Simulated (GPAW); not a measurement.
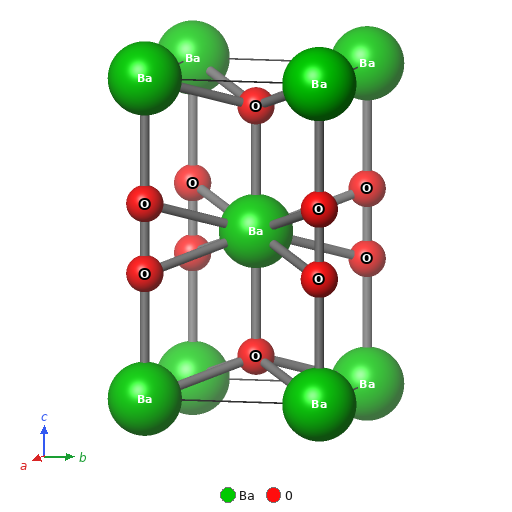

System: BaO₂, space group I4/mmm (No. 139). The picture shows the conventional cell.

Starting cell:
```yaml
crystal:
  lattice:
    - [-1.90080, 1.90080, 3.38930]
    - [1.90080, -1.90080, 3.38930]
    - [1.90080, 1.90080, -3.38930]
  atoms:
    - { symbol: Ba, position: [0.00000, 0.00000, 0.00000] }
    - { symbol: O, position: [0.60930, 0.60930, 0.00000] }
    - { symbol: O, position: [0.39070, 0.39070, 0.00000] }
```

Method: PAW DFT in plane waves, on a grid or in atomic orbitals, no spin polarisation; energies at scaled volumes of the given cell, shape and fractions fixed, counted from the fit's minimum, third-order Birch-Murnaghan fit (GPAW 26.7.0). Level: PBE.

```json
{"setting": "k mesh", "value": "10×10×10"}
{"setting": "occupations", "value": "Fermi–Dirac"}
{"setting": "smearing width", "value": "0.05 eV"}
{"setting": "potentials", "value": "GPAW PAW data sets (gpaw data 1.2.1)"}
{"setting": "wave cutoff", "value": "800 eV"}
{"setting": "program settings", "value": "basis pw"}
```

What does the calculation give for the energy and pressure against volume? The volume takes the values 15.35, 15.67, 16.00, 16.33, 16.65, 16.98, 17.31 Å³/atom.

A third-order Birch–Murnaghan fit gives V0 = 17.14 Å³/atom, B0 = 78 GPa and B′ = 4.7. The energy is 56.38 meV/atom at volume 15.35 Å³/atom and 0.38 meV/atom at 17.31 Å³/atom; the lowest computed point is at volume 16.98 Å³/atom (0.38 meV/atom), in a single well. The pressure falls from 11.05 GPa at volume 15.35 Å³/atom to −0.86 GPa at 17.31 Å³/atom, and changes sign near 17.12 Å³/atom.

```json
{"volume (Å³/atom)": "15.35", "energy (meV/atom)": "56.38", "pressure (GPa)": "11.05"}
{"volume (Å³/atom)": "15.67", "energy (meV/atom)": "36.24", "pressure (GPa)": "8.50"}
{"volume (Å³/atom)": "16.00", "energy (meV/atom)": "21.11", "pressure (GPa)": "6.21"}
{"volume (Å³/atom)": "16.33", "energy (meV/atom)": "10.36", "pressure (GPa)": "4.15"}
{"volume (Å³/atom)": "16.65", "energy (meV/atom)": "3.58", "pressure (GPa)": "2.30"}
{"volume (Å³/atom)": "16.98", "energy (meV/atom)": "0.38", "pressure (GPa)": "0.64"}
{"volume (Å³/atom)": "17.31", "energy (meV/atom)": "0.38", "pressure (GPa)": "-0.86"}
```

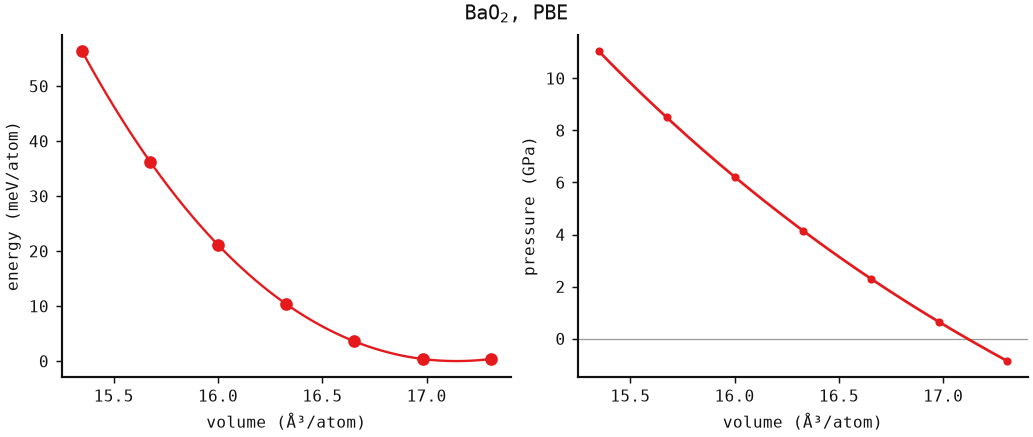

Caveats: the atomic fractions, and in a volume scan the shape, are frozen while scaling, which makes layered, chain and framework solids too stiff.

Run time: the PBE equation of state behind this (3 atoms in its input) took 13 min of wall time on one thread of Intel Xeon Platinum 8259CL (Skylake/Cascade Lake). The host was shared with other jobs, which can slow a run.
